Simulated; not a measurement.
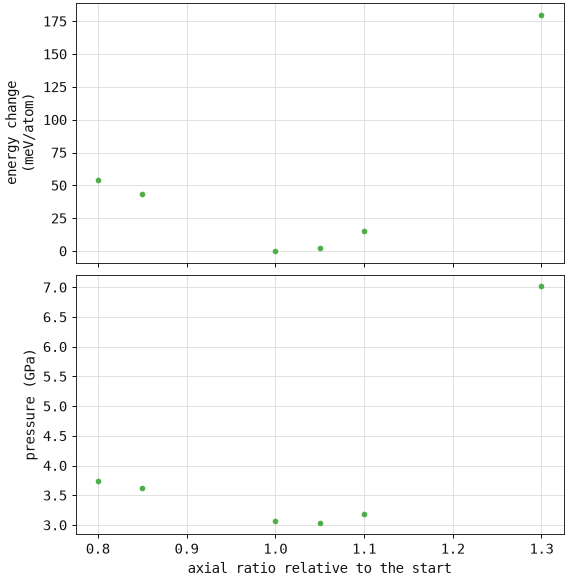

The figure shows the energy change and pressure against relative axial ratio for HgPt, space group P4/mmm (No. 123).

The given structure:
```yaml
crystal:
  lattice:
    - [2.97100, 0.00000, 0.00000]
    - [0.00000, 2.97100, 0.00000]
    - [0.00000, 0.00000, 3.82500]
  atoms:
    - { symbol: Hg, position: [0.00000, 0.00000, 0.00000] }
    - { symbol: Pt, position: [0.50000, 0.50000, 0.50000] }
```

How it was computed, with an electronic-structure code: deformation of a crystal at fixed volume, lengths along the axis scaled against those across it, fractional coordinates fixed, by plane-wave density functional theory with PAW datasets, free energies less that of the undisturbed cell, pressure positive in compression; scalar-relativistic. Level: PBEsol, no spin polarisation.

wave cutoff 420 eV; k mesh 18×18×14; occupations Gaussian; smearing width 0.15 eV; k shift (0, 0, 0) (mesh steps); start as given; path tetragonal; axis direction (0, 0, 1) (Cartesian unit vector).

The points at relative axial ratio 0.92, 0.96 and 1.20 are left out of the plot. What values does the calculation give there?

| axial ratio relative to the start | energy change (meV/atom) | pressure (GPa) |
| --- | --- | --- |
| 0.92 | 18 | 3.319 |
| 0.96 | 6 | 3.157 |
| 1.20 | 75 | 4.394 |

Limits of the calculation: reference crystal is not relaxed; the atomic fractions, and in a volume scan the shape, are frozen while scaling, which makes layered, chain and framework solids too stiff.

Cost: 9 of the runs behind this (PBEsol single point; inputs of 2 atoms) took 22 to 33 s of wall time each (median 29 s), on one thread of Arm Neoverse N1. Launch command: `dft run input.yaml --threads 1 --pin off --max-ram 2560MiB --backend cpu --events-out ev --progress --plain --runs-dir out`. The hosts were shared, and the program was a development build.
